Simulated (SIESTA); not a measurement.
# Energy of InPd along an even scaling of the cell

System: InPd (Pm-3m, 2 atoms in the cell).
Method: Kohn-Sham DFT of a periodic cell, PBEsol, PseudoDojo 0.4 standard, converted to PSML, no spin polarisation (SIESTA 5.4.2).

The 7 runs differ only in the geometry, by an even scaling of the cell at fixed fractional positions. The structure derives from a Materials Project entry.

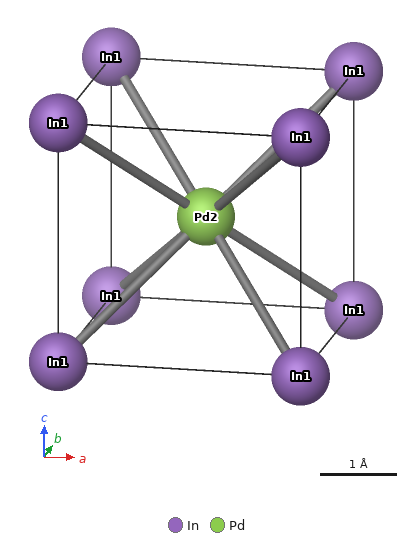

Figure 1. The structure of run 4 (ball-and-stick view of the cell of the calculation, seen slightly off an axis; atoms are numbered from 1 in the order of the input). An atom can appear more than once, as a periodic image.

**Input of run 4**
```
SystemName                      InPd
SystemLabel                     InPd
NumberOfSpecies                 2
NumberOfAtoms                   2
%block ChemicalSpeciesLabel
  1  49 In
  2  46 Pd
%endblock ChemicalSpeciesLabel

LatticeConstant                 1.0 Ang
%block LatticeVectors
     3.2718847800     0.0000000000     0.0000000000
     0.0000000000     3.2718847800     0.0000000000
     0.0000000000     0.0000000000     3.2718847800
%endblock LatticeVectors
AtomicCoordinatesFormat         Fractional
%block AtomicCoordinatesAndAtomicSpecies
     0.0000000000     0.0000000000     0.0000000000  1  In
     0.5000000000     0.5000000000     0.5000000000  2  Pd
%endblock AtomicCoordinatesAndAtomicSpecies

%block kgrid.MonkhorstPack
    8   0   0  0.0
    0   8   0  0.0
    0   0   8  0.0
%endblock kgrid.MonkhorstPack
XC.Functional                   GGA
XC.Authors                      PBEsol
PAO.BasisSize                   DZP
PAO.EnergyShift                 0.003 Ry
Mesh.Cutoff                     800 Ry
OccupationFunction              FD
ElectronicTemperature           0.05 eV
MaxSCFIterations                120
SCF.MustConverge                false
SCF.Mixer.Method                Pulay
SCF.Mixer.Weight                0.25
SCF.Mixer.History               8
SCF.DM.Tolerance                5.0e-05
SCF.H.Tolerance                 1.0e-03 eV
WriteForces                     true
Charge.Mulliken                 end
%block PAO.Basis
  In 4
  n=5 0 2
    6.955 0.000
  n=5 1 2
    9.500 0.000
  n=4 2 2
    4.114 0.000
  n=5 2 1
    9.500
  Pd 5
  n=4 0 2
    2.827 0.000
  n=5 0 2
    8.651 0.000
  n=4 1 2
    3.241 0.000
  n=5 1 1
    8.651
  n=4 2 2
    5.842 0.000
%endblock PAO.Basis
```

Command:
```bash
siesta InPd.fdf > InPd.out 2>&1
```

Lattice vectors (Å) and fractional positions of run 4:
```
   3.271885    0.000000    0.000000
   0.000000    3.271885    0.000000
   0.000000    0.000000    3.271885
In  0.000000  0.000000  0.000000
Pd  0.500000  0.500000  0.500000
```

Run 3 differs from it as follows:
```diff
-     3.2718847800     0.0000000000     0.0000000000
-     0.0000000000     3.2718847800     0.0000000000
-     0.0000000000     0.0000000000     3.2718847800
+     3.2499251601     0.0000000000     0.0000000000
+     0.0000000000     3.2499251601     0.0000000000
+     0.0000000000     0.0000000000     3.2499251601
```

**Results, with one run withheld**

```tsv
run	volume per atom (Å³)	free energy per atom, from the lowest run given (meV)	pressure (GPa)
1	16.462	13.58	7.26
2	16.813	1.84	3.58
3	17.163	?	?
4	17.513	0.00	−2.45
5	17.863	8.11	−4.89
6	18.214	21.22	−7.03
7	18.564	38.60	−8.82
```

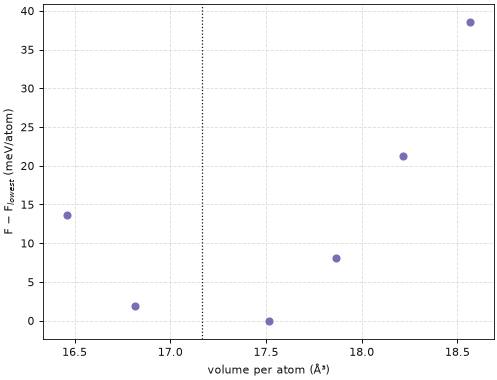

Figure 2. Free energy per atom of the runs given; the dotted line marks run 3.

What should run 3 give?

A cubic polynomial in V^(−2/3) (the Birch–Murnaghan form), fitted to the 6 runs given, misses them by at most 0.02 meV per atom. With x = V^(−2/3) − 0.14810 Å⁻², it reads F = 0.53969 − 2990.8 x + 7.5137e+05 x² + 4.5663e+06 x³ (meV per atom). At run 3 it gives −2.36 meV per atom, and the run itself gives −2.38. The slope of the fit gives a pressure −dF/dV of 0.35 GPa there, and the run prints 0.34 GPa. The fit has its minimum at 17.204 Å³ per atom, where V d²F/dV² gives 145 GPa: the bulk modulus at this level, since symmetry fixes the shape and the positions.

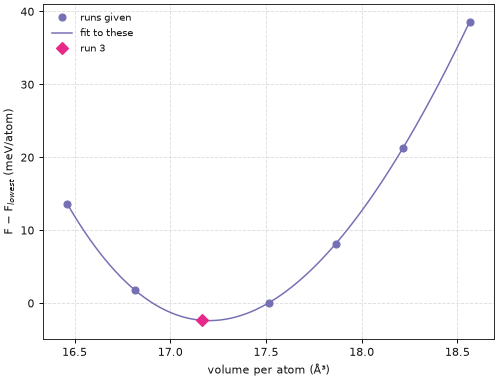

Figure 3. The fit and the withheld run.

**Some lines of the output (run 3)**
```
[...]
outcell: Cell volume (Ang**3)        :     34.3258
stepf: Fermi-Dirac step function
siesta: Etot    =     -5472.193282
siesta: FreeEng =     -5472.199150
        iscf     Eharris(eV)        E_KS(eV)     FreeEng(eV)     dDmax    Ef(eV) dHmax(eV)
siesta: E_KS(eV) =            -5474.2702
siesta: E_KS - E_eggbox =     -5474.2702
siesta: Etot    =     -5474.270175
siesta: FreeEng =     -5474.280129
siesta:         Fermi =      -5.732644
siesta: Cell volume =         34.325754 Ang**3
    Orbital volume contribution        =           3.380746 eV
```

Notes: Points of doubt noted for this run: mulliken charges of long orbitals. With a small basis of atomic orbitals these values can differ much from converged plane-wave results.

Timing: 7 timed runs behind this (PBEsol single point; inputs of 2 atoms) needed 1.7 to 2.1 min of wall time each (median 1.9 min), on one thread of AMD EPYC 9R45 (Zen 5). The hosts were shared with other jobs, which can slow a run.
